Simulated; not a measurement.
System: a (111) slab cut from NbN (Fm-3m), ended by N above and Nb below, 24 atoms in the cell. Starting structure of the relaxation:

```yaml
crystal:
  lattice:
    - [6.20116, 0.00000, 0.00000]
    - [-3.10058, 5.37036, 0.00000]
    - [0.00000, 0.00000, 22.32903]
  atoms:
    - { symbol: Nb, position: [0.16667, 0.33333, 0.35828] }
    - { symbol: Nb, position: [0.16667, 0.83333, 0.35828] }
    - { symbol: Nb, position: [0.66667, 0.33333, 0.35828] }
    - { symbol: Nb, position: [0.66667, 0.83333, 0.35828] }
    - { symbol: N, position: [0.33333, 0.16667, 0.41497] }
    - { symbol: N, position: [0.33333, 0.66667, 0.41497] }
    - { symbol: N, position: [0.83333, 0.16667, 0.41497] }
    - { symbol: N, position: [0.83333, 0.66667, 0.41497] }
    - { symbol: Nb, position: [0.50000, 0.50000, 0.47166] }
    - { symbol: Nb, position: [0.50000, 0.00000, 0.47166] }
    - { symbol: Nb, position: [0.00000, 0.50000, 0.47166] }
    - { symbol: Nb, position: [0.00000, 0.00000, 0.47166] }
    - { symbol: N, position: [0.66667, 0.33333, 0.52834] }
    - { symbol: N, position: [0.66667, 0.83333, 0.52834] }
    - { symbol: N, position: [0.16667, 0.33333, 0.52834] }
    - { symbol: N, position: [0.16667, 0.83333, 0.52834] }
    - { symbol: Nb, position: [0.83333, 0.66667, 0.58503] }
    - { symbol: Nb, position: [0.83333, 0.16667, 0.58503] }
    - { symbol: Nb, position: [0.33333, 0.66667, 0.58503] }
    - { symbol: Nb, position: [0.33333, 0.16667, 0.58503] }
    - { symbol: N, position: [0.00000, 0.50000, 0.64172] }
    - { symbol: N, position: [0.00000, 0.00000, 0.64172] }
    - { symbol: N, position: [0.50000, 0.50000, 0.64172] }
    - { symbol: N, position: [0.50000, 0.00000, 0.64172] }
```

DFT PBE+D3(BJ), scalar-relativistic, plane waves, PAW, no spin polarisation, 4×4×1 k mesh, Gaussian smearing of 0.1 eV.

What does the potential across the slab give for the work function?

The work function is 5.66 eV at the right face and 4.81 eV at the left. The vacuum level is 0.85 eV higher at the right than at the left, so the slab carries a dipole along its normal; the ramp in the vacuum, at or near the edge of the plot, is the dipole correction that keeps each side flat. The outermost atoms are 6.1 Å apart, which leaves 16.2 Å of vacuum in a cell 22.3 Å high.

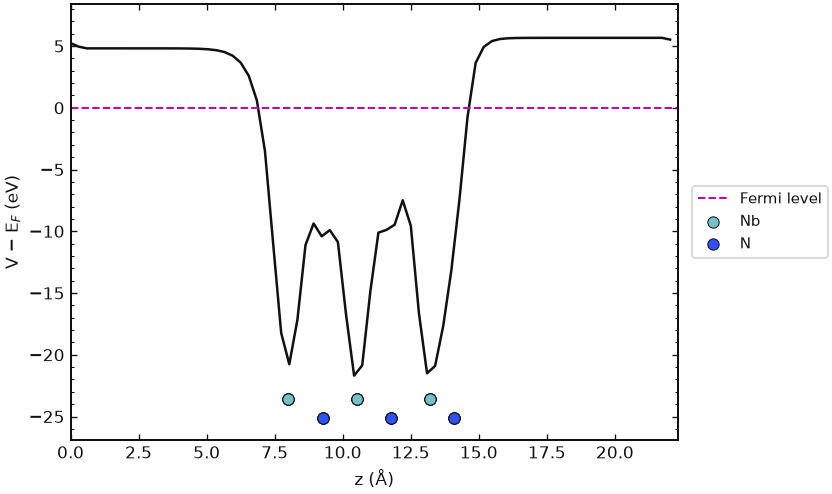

Plane-averaged electrostatic potential energy of an electron across the slab; circles at the bottom mark the heights of the atoms (positions after relaxation).

Timing: a run of the PBE+D3(BJ) relaxation behind this (24 atoms in its input) took 3.4 min of wall time on 4 threads of AMD EPYC (Zen 3), with a peak memory of 1.7 GiB. The command was `dft run input.yaml --threads 4 --pin off --max-ram 10240MiB --backend cpu --events-out ev --progress --plain --runs-dir out`. The host was shared, so the time is rough. The program was a development build.
